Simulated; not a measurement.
Take the following structure.

```cif
data_structure
_symmetry_space_group_name_H-M 'I -4 3 m'
_symmetry_Int_Tables_number 217
_cell_length_a 5.3633
_cell_length_b 5.3633
_cell_length_c 5.3633
_cell_angle_alpha 90.000
_cell_angle_beta 90.000
_cell_angle_gamma 90.000
_cell_volume 154.27
loop_
_atom_site_label
_atom_site_type_symbol
_atom_site_symmetry_multiplicity
_atom_site_Wyckoff_symbol
_atom_site_fract_x
_atom_site_fract_y
_atom_site_fract_z
_atom_site_occupancy
Si1 Si 2 a 0.00000 0.00000 0.00000 1
F1 F 8 c 0.17200 0.17200 0.17200 1
```

### What would you see if this were drawn?

Formula: SiF$_{4}$. The space group is I-43m (No. 217); the lattice is body-centred cubic. Atoms per cell: 10 (2 Si, 8 F). Si is coordinated by four F in a tetrahedral arrangement at 1.60 Å. The neighbours of F is one Si at 1.60 Å. The bonds build separate SiF4 groups.

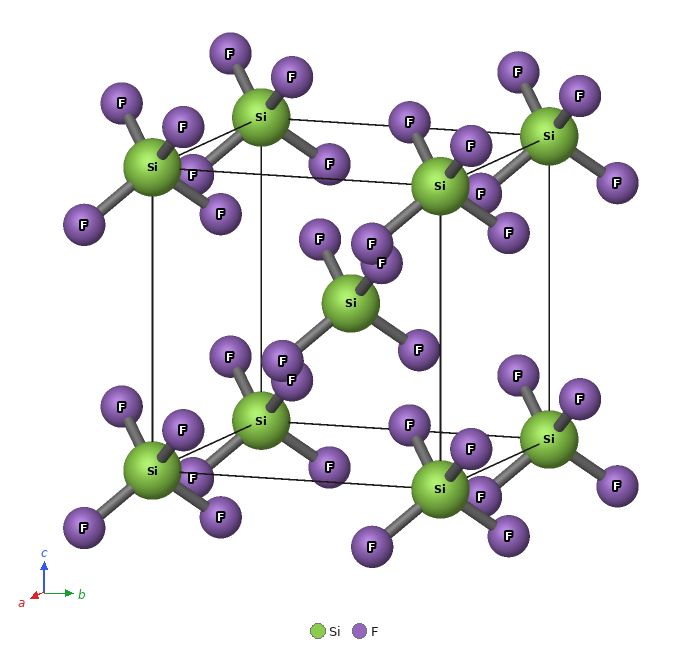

The crystal in a ball-and-stick representation, seen slightly off an axis. Lines trace the edges of the conventional unit cell. Finite groups of bonded atoms are drawn whole.

Shown is a structure as deposited in the Crystallography Open Database, scaled to 97.4 % of the listed volume, as it stood before any relaxation. The program was used for an electronic-structure calculation on it.

Timing: the run behind this (5 atoms in its input) took 38 s of wall time on one thread (processor not recorded). The program was a development build.
